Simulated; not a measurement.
# KCl (Pm-3m): equation of state

Aim: energy against volume of KCl in PBEsol, for its equilibrium volume and stiffness.

Program: an electronic-structure code. These are calculated values, not measurements. Logs are shortened: lines on timing, memory, paths and dates and some standing lists are left out, and cuts for length are marked.

## 1. Starting point

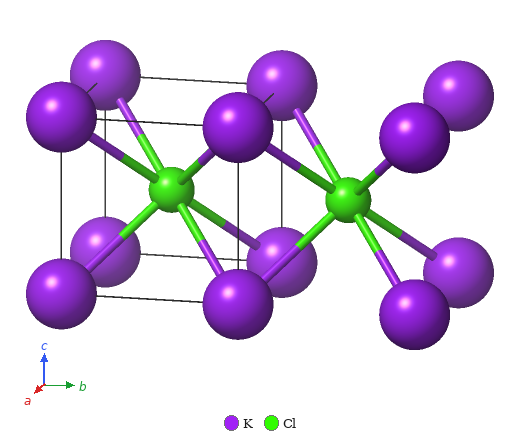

The structure, seen slightly off an axis (potassium purple, chlorine green).

Measurements of this composition are mostly on another form, of space group No. 225.

## 2. Equation of state, PBEsol

Potentials or basis: all-electron LAPW, scalar-relativistic.

No new run: the results of the series are fitted here.

What came out:

```
Equilibrium volume : 26.11 Å³/atom (rough: see the caveat)
Bulk modulus       : 22 GPa (rough)
```

Energy against volume, from the lowest point:
| volume (Å³/atom) | energy (meV/atom) |
| --- | --- |
| 26.596 | 0.00 |
| 27.162 | 2.08 |
| 27.728 | 5.48 |
| 28.294 | 10.04 |
| 28.860 | 15.62 |
| 29.426 | 22.10 |
| 29.991 | 29.36 |

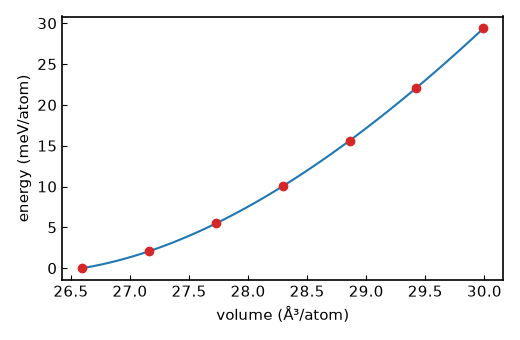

Energy against volume with the fitted curve.

Caveat: the fit and the pressures disagree, or the minimum lies at the end of the range.

The PBEsol equation of state behind this (2 atoms in its input) took 36 s on one thread of Arm Neoverse N1. The host was shared, and the program was a development build.
